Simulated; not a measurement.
Consider Al$_{3}$Ni$_{2}$.

Space group P-3m1; the calculation finds a residual pressure of about 4 GPa at this fixed cell; computed without spin polarisation. The cell comes from a database of computed structures, not from a measurement.

```
Al Ni
1.0
     3.99420    0.00000    0.00000
    -1.99710    3.45907    0.00000
     0.00000    0.00000    4.88086
Al Ni
3 2
Cartesian
  0.0000 0.0000 0.0000
  0.0000 2.3061 3.1632
  1.9971 1.1530 1.7177
  0.0000 2.3061 0.7154
  1.9971 1.1530 4.1655
```

Method: DFT PBE, scalar-relativistic, plane waves, PAW.

**What makes up the frontier states of this crystal?**

The calculation finds no gap at the Fermi level. The states at the Fermi level: Al 3p (50 %) and Ni 3d (40 %) by Löwdin projection on a minimal orbital set; in space Ni about 80 % and Al about 20 %. The two measures disagree here: the projection uses a minimal set of atomic orbitals, while the spatial cells share out diffuse density by volume.

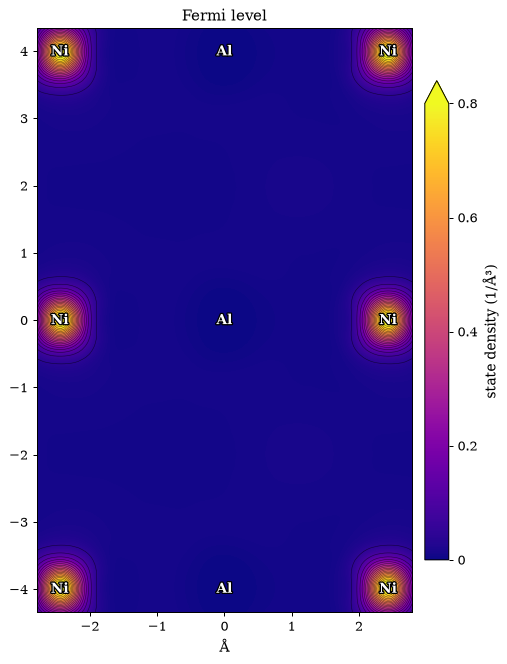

Computed densities of these states (window −0.25 to +0.25 eV about the Fermi level) on the (11̄0) plane of the conventional cell.

The plotted fields are those of the smooth pseudo-waves, so they aren't physical inside the PAW spheres.

Timing: of two timed runs behind this (inputs of 5 atoms), the shorter needed 10 s of wall time and the longer 62 s, on 2 threads of Intel Xeon Platinum 8488C (Sapphire Rapids). Launch command: `dft run input.yaml --threads 2 --pin off --max-ram 4096MiB --backend cpu --events-out ev --progress --plain --runs-dir out`. The hosts were shared, and the program was a development build.
